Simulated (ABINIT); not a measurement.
**ZnS: dielectric calculation (part 1 of 2)**

ZnS (F-43m, 2 atoms in the cell), computed with Kohn-Sham DFT of a periodic cell, PBE, PseudoDojo NC SR PBE v0.4.1 standard, no spin polarisation (ABINIT 10.8.3).

The structure derives from an entry of the Crystallography Open Database.

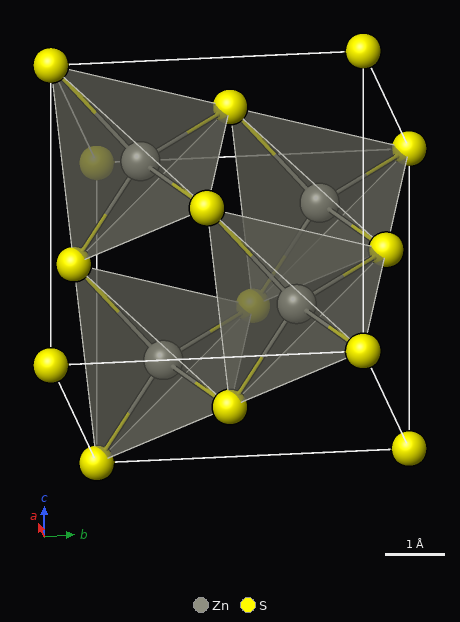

The structure as given in the input (polyhedral view of the cell 4 times as large as that of the calculation, set on its symmetry axes, seen at an oblique angle; polyhedra are completed across the faces of the cell).

Key numbers

```json
{"quantity": "outcome", "value": "converged"}
{"quantity": "space group (tolerance 0.01 Å)", "value": "F-43m (216)"}
{"quantity": "electrons treated", "value": "26"}
{"quantity": "free energy", "value": "−5990.2890 eV"}
{"quantity": "Fermi energy of the self-consistent step", "value": "3.506 eV"}
{"quantity": "pressure", "value": "1.52 GPa"}
{"quantity": "largest force (length of the vector)", "value": "under 0.001 eV/Å"}
{"quantity": "ε∞ (xx, yy, zz)", "value": "5.99, 5.99, 5.99"}
{"quantity": "Born charges (mean of the diagonal)", "value": "Zn1 (2.00 e); S2 (−2.00 e)"}
{"quantity": "hardware", "value": "4 threads of Arm Neoverse V1, 24 GiB of memory available, shared host"}
{"quantity": "wall time", "value": "4.6 min (CPU time 18 min)"}
{"quantity": "peak memory", "value": "0.6 GiB"}
```

The k-point mesh may be coarse for a cell of this size, so the results may not be converged.

Input
```
# Datasets
ndtset 3

# Pseudopotentials
pp_dirpath "./"
pseudos "Zn.upf, S.upf"

# Structure
acell 3*1.0 Angstrom
rprim
     0.0000000000     2.7020000000     2.7020000000
     2.7020000000     0.0000000000     2.7020000000
     2.7020000000     2.7020000000     0.0000000000
ntypat 2
znucl 30 16
natom 2
typat 1 2
xred
            3/4            3/4            3/4
            0.0            0.0            0.0

# Plane-wave basis
ecut 40.0

# k points
ngkpt 4 4 4
nshiftk 4
shiftk
     0.5000000000     0.5000000000     0.5000000000
     0.5000000000     0.0000000000     0.0000000000
     0.0000000000     0.5000000000     0.0000000000
     0.0000000000     0.0000000000     0.5000000000

# Exchange and correlation
ixc 11

# Bands and occupations
nband 13
occopt 1

# SCF cycle
nstep 80
diemac 6.0

# Output
prteig 0
prtebands 0
prtwf 0
prtden 0
prtpot 0

# Dataset 1: ground state
kptopt1 1
tolvrs1 1.0e-15
prtwf1 1

# Dataset 2: derivatives of the wave functions by k
iscf2 -3
rfelfd2 2
rfdir2 1 1 1
getwfk2 1
kptopt2 2
nqpt2 1
qpt2 0.0 0.0 0.0
tolwfr2 1.0e-18
prtwf2 1

# Dataset 3: response at q = 0 to electric field
rfelfd3 3
rfdir3 1 1 1
getwfk3 1
getddk3 2
kptopt3 2
nqpt3 1
qpt3 0.0 0.0 0.0
tolvrs3 1.0e-10
```

File mrgddb.in
```
merged_DDB
ZnS
2
runo_DS1_DDB
runo_DS3_DDB
```

File anaddb.abi
```
ddb_filepath "merged_DDB"
output_file "anaddb.abo"
outdata_prefix "ana"
asr 1
chneut 1
dipdip 1
dieflag 2
enunit 0
```

Command:
```bash
mpirun --bind-to none -np 4 abinit run.abi > log 2>&1
mrgddb < mrgddb.in > mrgddb.log 2>&1
anaddb anaddb.abi > anaddb.log 2>&1
```

The program's output
```
.Version 10.8.3 of ABINIT
 DATASET    1 : space group F-4 3 m (#216); Bravais cF (face-center cubic)
================================================================================
 Values of the parameters that define the memory need for DATASET  1.
     intxc =       0    ionmov =       0      iscf =       7    lmnmax =       6
     lnmax =       6     mgfft =      45  mpssoang =       3    mqgrid =    3001
     natom =       2  nloc_mem =       1    nspden =       1   nspinor =       1
    nsppol =       1      nsym =      24    n1xccc =    2501    ntypat =       2
    occopt =       1   xclevel =       2
       mpw =        3236          nfft =       91125          nkpt =          10
================================================================================
================================================================================

 DATASET    2 : space group F-4 3 m (#216); Bravais cF (face-center cubic)
================================================================================
 Values of the parameters that define the memory need for DATASET  2 (RF).
     intxc =       0      iscf =      -3    lmnmax =       6     lnmax =       6
     mgfft =      45  mpssoang =       3    mqgrid =    3001     natom =       2
  nloc_mem =       1    nspden =       1   nspinor =       1    nsppol =       1
      nsym =      24    n1xccc =    2501    ntypat =       2    occopt =       1
   xclevel =       2
      nfft =       91125          nkpt =         128
================================================================================
================================================================================

 DATASET    3 : space group F-4 3 m (#216); Bravais cF (face-center cubic)
================================================================================
 Values of the parameters that define the memory need for DATASET  3 (RF).
     intxc =       0      iscf =       7    lmnmax =       6     lnmax =       6
     mgfft =      45  mpssoang =       3    mqgrid =    3001     natom =       2
  nloc_mem =       1    nspden =       1   nspinor =       1    nsppol =       1
      nsym =      24    n1xccc =    2501    ntypat =       2    occopt =       1
   xclevel =       2
      nfft =       91125          nkpt =         128
================================================================================
================================================================================

--------------------------------------------------------------------------------
------------- Echo of variables that govern the present computation ------------
--------------------------------------------------------------------------------
 -outvars: echo values of preprocessed input variables --------
            acell      1.8897261259E+00  1.8897261259E+00  1.8897261259E+00 Bohr
              amu      6.53900000E+01  3.20660000E+01
           diemac      6.00000000E+00
             ecut      4.00000000E+01 Hartree
           getddk1          0
           getddk2          0
           getddk3          2
           getwfk1          0
           getwfk2          1
           getwfk3          1
             iscf1          7
             iscf2         -3
             iscf3          7
              ixc          11
           jdtset        1    2    3
                       outvar_i_n : Printing only first  50 k-points.
           kptopt1          1
           kptopt2          2
           kptopt3          2
         kptrlatt        4   -4    4     -4    4    4     -4   -4    4
          kptrlen      4.08483199E+01
            natom           2
            nband1         13
            nband2         13
            nband3         13
           ndtset           3
            ngfft          45      45      45
             nkpt1         10
             nkpt2        128
             nkpt3        128
             nqpt1          0
             nqpt2          1
             nqpt3          1
            nstep          80
             nsym          24
           ntypat           2
        optdriver1          0
        optdriver2          1
        optdriver3          1
           prtden           0
        prtebands           0
           prteig           0
            prtwf1          1
            prtwf2          1
            prtwf3          0
           rfelfd1          0
           rfelfd2          2
           rfelfd3          3
            rprim      0.0000000000E+00  2.7020000000E+00  2.7020000000E+00
                       2.7020000000E+00  0.0000000000E+00  2.7020000000E+00
                       2.7020000000E+00  2.7020000000E+00  0.0000000000E+00
           shiftk      5.00000000E-01  5.00000000E-01  5.00000000E-01
          spgroup         216
           tolvrs1     1.00000000E-15
           tolvrs2     0.00000000E+00
           tolvrs3     1.00000000E-10
           tolwfr1     0.00000000E+00
           tolwfr2     1.00000000E-18
           tolwfr3     0.00000000E+00
            typat      1  2
                       outvars : Printing only first  50 k-points.
           xangst      4.0530000000E+00  4.0530000000E+00  4.0530000000E+00
                       0.0000000000E+00  0.0000000000E+00  0.0000000000E+00
            xcart      7.6590599883E+00  7.6590599883E+00  7.6590599883E+00
                       0.0000000000E+00  0.0000000000E+00  0.0000000000E+00
             xred      7.5000000000E-01  7.5000000000E-01  7.5000000000E-01
                       0.0000000000E+00  0.0000000000E+00  0.0000000000E+00
            znucl       30.00000   16.00000

================================================================================

 chkinp: Checking input parameters for consistency, jdtset=   1.

 chkinp: Checking input parameters for consistency, jdtset=   2.

 chkinp: Checking input parameters for consistency, jdtset=   3.

================================================================================
== DATASET  1 ==================================================================

--- !DatasetInfo
iteration_state: {dtset: 1, }
dimensions: {natom: 2, nkpt: 10, mband: 13, nsppol: 1, nspinor: 1, nspden: 1, mpw: 3236, }
cutoff_energies: {ecut:  40.0, pawecutdg:  -1.0, }
electrons: {nelect:   2.60000000E+01, charge:   0.00000000E+00, occopt:   1.00000000E+00, tsmear:   1.00000000E-02, }
meta: {optdriver: 0, ionmov: 0, optcell: 0, iscf: 7, paral_kgb: 0, }
...

 Exchange-correlation functional for the present dataset will be:
  GGA: Perdew-Burke-Ernzerhof functional - ixc=11
  J.P.Perdew, K.Burke, M.Ernzerhof, PRL 77, 3865 (1996)

 Real(R)+Recip(G) space primitive vectors, cartesian coordinates (Bohr,Bohr^-1):
 R(1)=  0.0000000  5.1060400  5.1060400  G(1)= -0.0979232  0.0979232  0.0979232
 R(2)=  5.1060400  0.0000000  5.1060400  G(2)=  0.0979232 -0.0979232  0.0979232
 R(3)=  5.1060400  5.1060400  0.0000000  G(3)=  0.0979232  0.0979232 -0.0979232
 Unit cell volume ucvol=  2.6624572E+02 bohr^3
 Angles (23,13,12)=  6.00000000E+01  6.00000000E+01  6.00000000E+01 degrees

 getcut: wavevector=  0.0000  0.0000  0.0000  ngfft=  45  45  45
         ecut(hartree)=     40.000   => boxcut(ratio)=   2.14022

--- Pseudopotential description ------------------------------------------------
- pspini: atom type   1  psp file is ./Zn.upf
  30.00000  20.00000  171031                  znucl, zion, pspdat
12 -101130 2 -1 1326                          pspcod,pspxc,lmax,lloc,mmax
     nproj     2     2     2

- pspini: atom type   2  psp file is ./S.upf
  16.00000   6.00000  171031                  znucl, zion, pspdat
12 -101130 2 -1 1146                          pspcod,pspxc,lmax,lloc,mmax
     nproj     2     2     2

   9.28196294E+02                                ecore*ucvol(ha*bohr**3)
--------------------------------------------------------------------------------

================================================================================

--- !BeginCycle
iteration_state: {dtset: 1, }
solver: {iscf: 7, nstep: 80, nline: 4, wfoptalg: 0, }
tolerances: {tolvrs: 1.00E-15, }
...

     iter   Etot(hartree)      deltaE(h)  residm     vres2
 ETOT  1  -211.20172701662    -2.112E+02 3.679E-01 3.216E+04
 ETOT  2  -211.72112648684    -5.194E-01 1.358E-01 7.168E+04
 ETOT  3  -219.04476835470    -7.324E+00 8.684E-02 9.366E+03
 ETOT  4  -219.65474375016    -6.100E-01 1.213E-02 4.465E+03
 ETOT  5  -219.89293591143    -2.382E-01 9.177E-04 2.157E+03
 ETOT  6  -219.99862117291    -1.057E-01 8.400E-04 1.217E+03
 ETOT  7  -220.10112469515    -1.025E-01 3.332E-03 3.191E+02
 ETOT  8  -220.13763781759    -3.651E-02 9.758E-04 1.155E+01
 ETOT  9  -220.13876244991    -1.125E-03 2.313E-05 2.393E+00
 ETOT 10  -220.13905979576    -2.973E-04 1.493E-05 1.464E-03
 ETOT 11  -220.13906100300    -1.207E-06 9.355E-08 2.147E-03
 ETOT 12  -220.13906141432    -4.113E-07 1.018E-08 1.323E-04
 ETOT 13  -220.13906144286    -2.854E-08 5.730E-10 4.865E-06
 ETOT 14  -220.13906143907     3.785E-09 8.872E-11 2.846E-05
 ETOT 15  -220.13906144359    -4.521E-09 2.181E-10 1.589E-07
 ETOT 16  -220.13906144361    -1.950E-11 9.081E-13 1.604E-08
 ETOT 17  -220.13906144362    -6.537E-12 2.948E-14 1.704E-09
 ETOT 18  -220.13906144361     6.764E-12 9.438E-15 4.938E-11
 ETOT 19  -220.13906144362    -6.310E-12 4.525E-16 1.368E-11
 ETOT 20  -220.13906144361     5.087E-12 1.077E-16 1.236E-13
 ETOT 21  -220.13906144362    -5.542E-12 9.538E-19 6.816E-15
 ETOT 22  -220.13906144361     1.214E-11 7.451E-20 6.613E-17

 At SCF step   22       vres2   =  6.61E-17 < tolvrs=  1.00E-15 =>converged.

 Cartesian components of stress tensor (hartree/bohr^3)
  sigma(1 1)= -5.16609026E-05  sigma(3 2)=  0.00000000E+00
  sigma(2 2)= -5.16609026E-05  sigma(3 1)=  0.00000000E+00
  sigma(3 3)= -5.16609026E-05  sigma(2 1)=  0.00000000E+00

--- !ResultsGS
iteration_state: {dtset: 1, }
comment   : Summary of ground state results
lattice_vectors:
- [  0.0000000,   5.1060400,   5.1060400, ]
- [  5.1060400,   0.0000000,   5.1060400, ]
- [  5.1060400,   5.1060400,   0.0000000, ]
lattice_lengths: [   7.22103,    7.22103,    7.22103, ]
lattice_angles: [ 60.000,  60.000,  60.000, ] # degrees, (23, 13, 12)
lattice_volume:   2.6624572E+02
convergence: {deltae:  1.214E-11, res2:  6.613E-17, residm:  7.451E-20, diffor: null, }
etotal    :  -2.20139061E+02
entropy   :   0.00000000E+00
fermie    :   1.28851935E-01
cartesian_stress_tensor: # hartree/bohr^3
- [ -5.16609026E-05,   0.00000000E+00,   0.00000000E+00, ]
- [  0.00000000E+00,  -5.16609026E-05,   0.00000000E+00, ]
- [  0.00000000E+00,   0.00000000E+00,  -5.16609026E-05, ]
pressure_GPa:   1.5199E+00
xred      :
- [  7.5000E-01,   7.5000E-01,   7.5000E-01, Zn]
- [  0.0000E+00,   0.0000E+00,   0.0000E+00,  S]
cartesian_forces: # hartree/bohr
- [  1.04645045E-28,   1.04645045E-28,  -3.13935136E-28, ]
- [ -1.04645045E-28,  -1.04645045E-28,   3.13935136E-28, ]
force_length_stats: {min:   3.47068352E-28, max:   3.47068352E-28, mean:   3.47068352E-28, }
...

 Integrated electronic density in atomic spheres:
 ------------------------------------------------
 Atom  Sphere_radius  Integrated_density
    1        2.00000         18.11574103
    2        2.00000          3.95037265
================================================================================

 ----iterations are completed or convergence reached----

 Mean square residual over all n,k,spin=   14.045E-21; max=  74.514E-21
 reduced coordinates (array xred) for    2 atoms
       0.750000000000      0.750000000000      0.750000000000
       0.000000000000      0.000000000000      0.000000000000
 rms dE/dt=  1.5232E-27; max dE/dt=  2.1541E-27; dE/dt below (all hartree)
    1       0.000000000000      0.000000000000     -0.000000000000
    2       0.000000000000      0.000000000000     -0.000000000000

 cartesian coordinates (angstrom) at end:
    1      4.05300000000000     4.05300000000000     4.05300000000000
    2      0.00000000000000     0.00000000000000     0.00000000000000

 cartesian forces (hartree/bohr) at end:
    1      0.00000000000000     0.00000000000000    -0.00000000000000
    2     -0.00000000000000    -0.00000000000000     0.00000000000000
 frms,max,avg= 2.0038001E-28 3.1393514E-28   0.000E+00  0.000E+00  0.000E+00 h/b

 cartesian forces (eV/Angstrom) at end:
    1      0.00000000000000     0.00000000000000    -0.00000000000000
    2     -0.00000000000000    -0.00000000000000     0.00000000000000
 frms,max,avg= 1.0303954E-26 1.6143194E-26   0.000E+00  0.000E+00  0.000E+00 e/A
 length scales=  1.889726125908  1.889726125908  1.889726125908 bohr
              =  1.000000000000  1.000000000000  1.000000000000 angstroms
 Fermi (or HOMO) energy (hartree) =   0.12885   Average Vxc (hartree)=  -0.36260
 Eigenvalues (hartree) for nkpt=  10  k points:
 kpt#   1, nband= 13, wtk=  0.09375, kpt= -0.1250 -0.2500  0.0000 (reduced coord)
  -4.45548   -2.77094   -2.77094   -2.77094   -0.33386   -0.09889   -0.09528   -0.09525
  -0.08115   -0.07949    0.04783    0.10540    0.10815
 prteigrs : prtvol=0 or 1, do not print more k-points.

--- !EnergyTerms
iteration_state     : {dtset: 1, }
comment             : Components of total free energy in Hartree
kinetic             :  9.63292600223900E+01
hartree             :  9.22946147321506E+01
xc                  : -2.56676343277160E+01
Ewald energy        : -1.07297656327938E+02
psp_core            :  3.48623933294040E+00
local_psp           : -2.32588539382399E+02
non_local_psp       : -4.66953454930345E+01
total_energy        : -2.20139061443606E+02
total_energy_eV     : -5.99028902876972E+03
band_energy         : -2.67593084260907E+01
...

 Cartesian components of stress tensor (hartree/bohr^3)
  sigma(1 1)= -5.16609026E-05  sigma(3 2)=  0.00000000E+00
  sigma(2 2)= -5.16609026E-05  sigma(3 1)=  0.00000000E+00
  sigma(3 3)= -5.16609026E-05  sigma(2 1)=  0.00000000E+00

-Cartesian components of stress tensor (GPa)         [Pressure=  1.5199E+00 GPa]
- sigma(1 1)= -1.51991623E+00  sigma(3 2)=  0.00000000E+00
- sigma(2 2)= -1.51991623E+00  sigma(3 1)=  0.00000000E+00
- sigma(3 3)= -1.51991623E+00  sigma(2 1)=  0.00000000E+00

================================================================================
== DATASET  2 ==================================================================

--- !DatasetInfo
iteration_state: {dtset: 2, }
dimensions: {natom: 2, nkpt: 128, mband: 13, nsppol: 1, nspinor: 1, nspden: 1, mpw: 3236, }
cutoff_energies: {ecut:  40.0, pawecutdg:  -1.0, }
electrons: {nelect:   2.60000000E+01, charge:   0.00000000E+00, occopt:   1.00000000E+00, tsmear:   1.00000000E-02, }
meta: {optdriver: 1, rfelfd: 2, }
...

 mkfilename : getwfk/=0, take file _WFK from output of DATASET   1.

 Exchange-correlation functional for the present dataset will be:
  GGA: Perdew-Burke-Ernzerhof functional - ixc=11
  J.P.Perdew, K.Burke, M.Ernzerhof, PRL 77, 3865 (1996)
```
